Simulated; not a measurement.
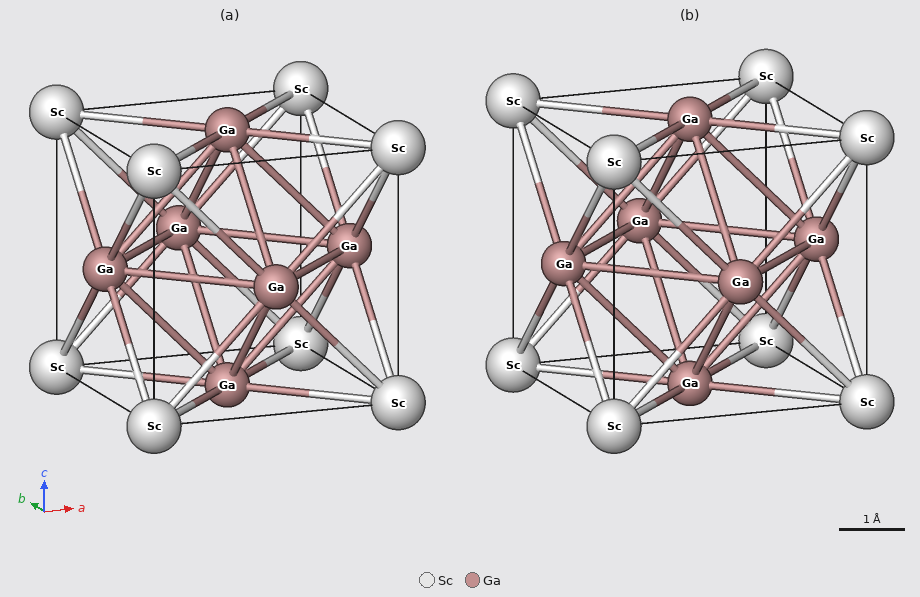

Left: a symmetric starting cell of ScGa₃. Right: the same structure after one change, at the same scale. Style: ball-and-stick. Shown: the cell of the calculation, slightly off an axis.

These are results of DFT PBE, scalar-relativistic, plane waves, PAW, not measurements. Set-up: plane-wave cutoff 420 eV; k-point mesh 10 × 10 × 10; occupations gaussian; smearing width 0.1 eV; no spin polarisation.

**Which change leads from the left to the right?**

All lengths are scaled by +3.6 % (volume +11.1 %), the atoms keeping their fractional coordinates. No relaxation follows. The starting cell wasn't computed here and needn't be at equilibrium, so pressure and forces aren't due to the change alone.

**How do the computed properties respond?**

The pressure is −5.3 GPa (not all of it need come from the change, since the unchanged cell can be under pressure at this level too). All forces vanish by symmetry. Some distances before and after: Ga–Sc 2.896 → 2.999 Å, Ga–Ga 2.896 → 2.999 Å. The space group stays Pm-3m (No. 221).

Time and hardware: the PBE single point behind this (4 atoms in its input) took 12 s of wall time on one thread (processor not recorded). Command: `dft run input.yaml --threads 1 --pin off --max-ram 1331MiB --backend cpu --events-out ev --progress --plain --runs-dir out`. The program was a development build.
